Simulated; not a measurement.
**A Fermi-surface study of GdAlGa (space group P-6m2, No. 187)**

Input

```yaml
crystal:
  lattice:
    - [4.44992603, 0.0, 0.0]
    - [-2.22496302, 3.85374899, 0.0]
    - [0.0, 0.0, 3.714484]
  atoms:
    - { symbol: Gd, position: [0.66666667, 0.33333333, 0.0], spin: 7.0 }
    - { symbol: Al, position: [0.0, 0.0, 0.5] }
    - { symbol: Ga, position: [0.33333333, 0.66666667, 0.5] }
basis:
  ecutwfc: 420
kpoints:
  mp_grid: { grid: [12, 12, 10] }
hamiltonian:
  xc: pbe
  pseudopotentials: { kind: paw }
scf:
  occupations: { method: gaussian, width: 0.05 }
output:
  forces: true
  eigenvalues: true
  eigenstates:
    nscf_kmesh: { grid: [24, 24, 26] }
    top_band: c6
    de_dk: true
    localisation: true
  stress: true
  populations: true
checkpoint:
  write: ck
  compress: false
  write_wavefunctions: false
  write_every: 100000
magnetization:
  spin_polarized: true
```

Command:

```sh
dft run input.yaml --threads 1 --pin off --max-ram 3072MiB --backend cpu --events-out ev --progress --plain --runs-dir out
```

Theory: DFT PBE, scalar-relativistic, plane waves, PAW; levels and slopes on a dense k mesh at the converged density. Collinear spin polarisation. k mesh for the levels: 24×24×26. Cell and positions as given, without relaxation. The cell comes from a database of computed structures, not from a measurement.

## 1. The sheets

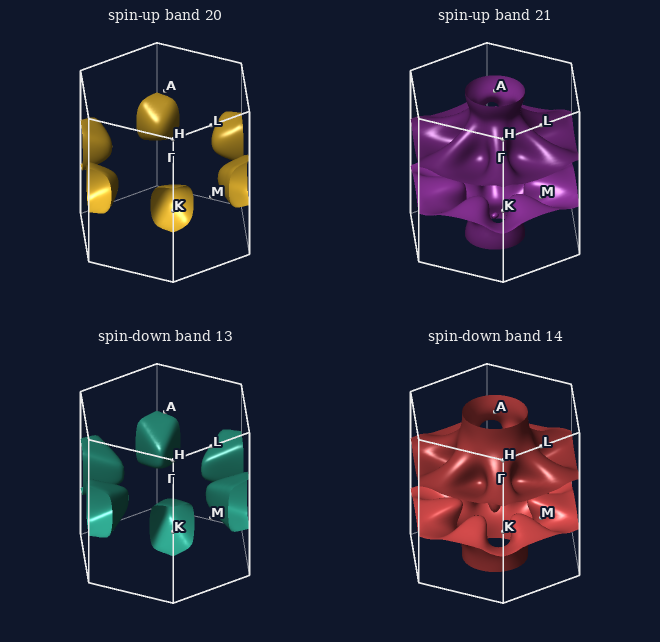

Fermi surface of this crystal. Each panel holds one band. The brighter face of a sheet looks towards empty states.

> Describe the Fermi surface sheet by sheet.

Four bands cross the Fermi level; this is a three-dimensional metal. One further band (spin-up band 22) crosses it only in tiny pockets, up to 36 meV deep, and is left out of the picture of the sheets.

Spin-up band 20: two hole pockets centred at K (each 2.5 % of the zone).
Spin-up band 21: an open sheet between a empty part that runs through the repeated zones in all directions and a filled one that does so in two and specks under 0.04 % of the zone, which the mesh doesn't resolve and which may come from the interpolation.
Spin-down band 13: two hole pockets centred at K (each 4.0 % of the zone).
Spin-down band 14: two electron pockets on the Γ–A line (each 0.07 % of the zone) and an open sheet between a empty part that runs through the repeated zones in all directions and a filled one that does so in two.
A pocket cut by a face of the zone is counted once with the part on the opposite face.
The shape of the surface of spin-up band 21 and spin-down band 14 changes its kind within 0.05 eV of this level, so small parts may appear, vanish, join or separate.

> What does the calculation give for N(E_F) and the Drude plasma frequency?

The density of states at the Fermi level is 1.5 states/eV per primitive cell. The intraband plasma frequencies along the cartesian axes x, y and z of the cell as given are 3.7, 3.7 and 4.9 eV.

## 2. The two spins

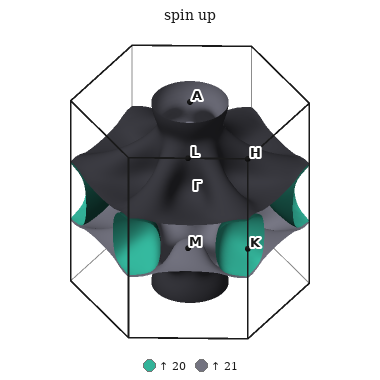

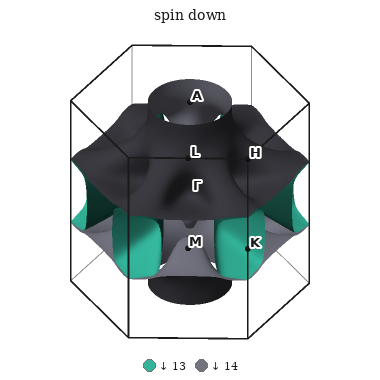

Spin-resolved Fermi surfaces of this crystal; the net moment is 7.1 μB per cell, and spin up is the majority channel.

> What is the spin polarisation of the states at the Fermi level?

Spin up has two and spin down two bands crossing, with 0.61 and 0.88 states/eV per cell, so (N↑ − N↓)/(N↑ + N↓) = −0.18.

## 3. Weight on the atoms

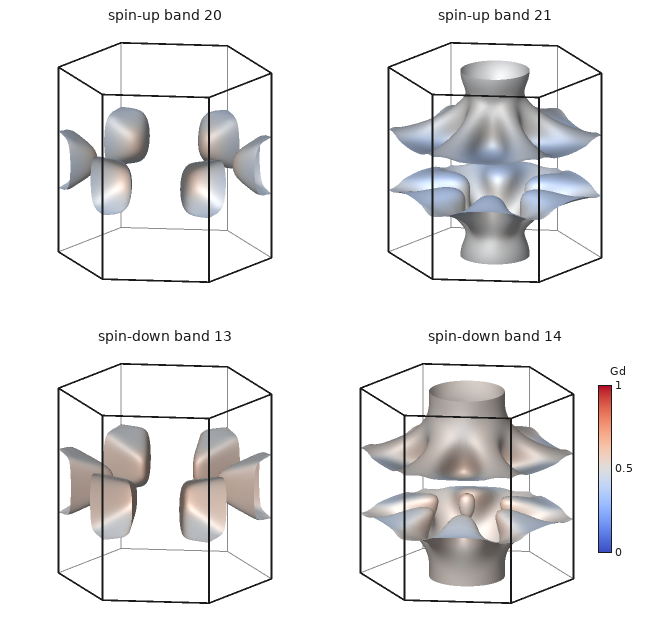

Fermi surface of this crystal, coloured by the weight of the states on Gd (Voronoi cells).

> On which elements do the states at the Fermi level lie?

Spin-up band 20: Gd (49 %), Ga (26 %) and Al (25 %). Spin-up band 21: Gd (46 %), Al (27 %) and Ga (26 %). Spin-down band 13: Gd (53 %), Al (25 %) and Ga (22 %). Spin-down band 14: Gd (52 %), Ga (24 %) and Al (23 %).

## 4. Cuts and bands

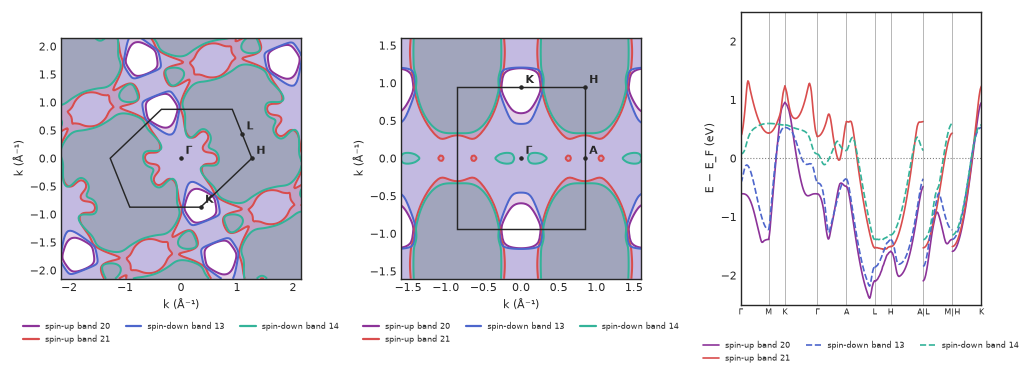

This crystal: cuts through the Fermi surface in the plane through Γ, H and L and the plane through Γ, A and K, filled states shaded, and the bands that cross the Fermi level.

> For each band, read its level at the labelled points (eV from the Fermi level).

```csv
band,Γ,A,K,H,M,L
spin-up band 20,−0.61,−0.48,+0.95,−1.59,−1.39,−2.10
spin-up band 21,+0.37,+0.63,+1.23,−1.51,+0.43,−1.53
spin-down band 13,−0.42,−0.35,+0.53,−1.39,−1.22,−1.85
spin-down band 14,+0.07,+0.13,+0.57,−1.31,+0.59,−1.39
```

Negative values are filled states.

## 5. Speeds

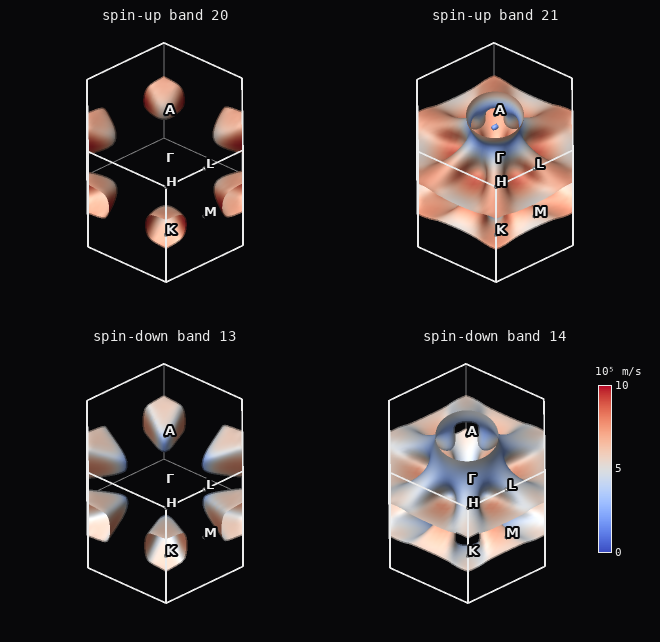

Fermi surface of this crystal, coloured by the Fermi speed.

> Give the range and mean of the Fermi speed for each band.

Spin-up band 20: 5.7 to 9.6 × 10⁵ m/s over most of the sheet, 7.0 × 10⁵ m/s on average over states. Spin-up band 21: 2.5 to 8.3 × 10⁵ m/s over most of the sheet, 5.6 × 10⁵ m/s on average over states. Spin-down band 13: 3.0 to 7.2 × 10⁵ m/s over most of the sheet, 5.3 × 10⁵ m/s on average over states. Spin-down band 14: 2.9 to 6.8 × 10⁵ m/s over most of the sheet, 4.5 × 10⁵ m/s on average over states.

The f electrons are treated as band states by a semilocal functional, which places them too near the Fermi level in most such compounds. The run ends with a net moment of 7.1 μB a cell, the order reached from its starting moments, not necessarily the lowest. Spin-orbit coupling is left out; with Gd it can split, shift or remove sheets. A band edge lies within 0.03 eV of the Fermi level, so pockets and density of states there aren't settled. Necks and pockets thinner than about two mesh steps aren't resolved, so separate pockets may in truth be joined.

Time for the whole run: 8.5 min on 1 thread of Arm Neoverse N1, on a shared host, peak memory 1.2 GiB.
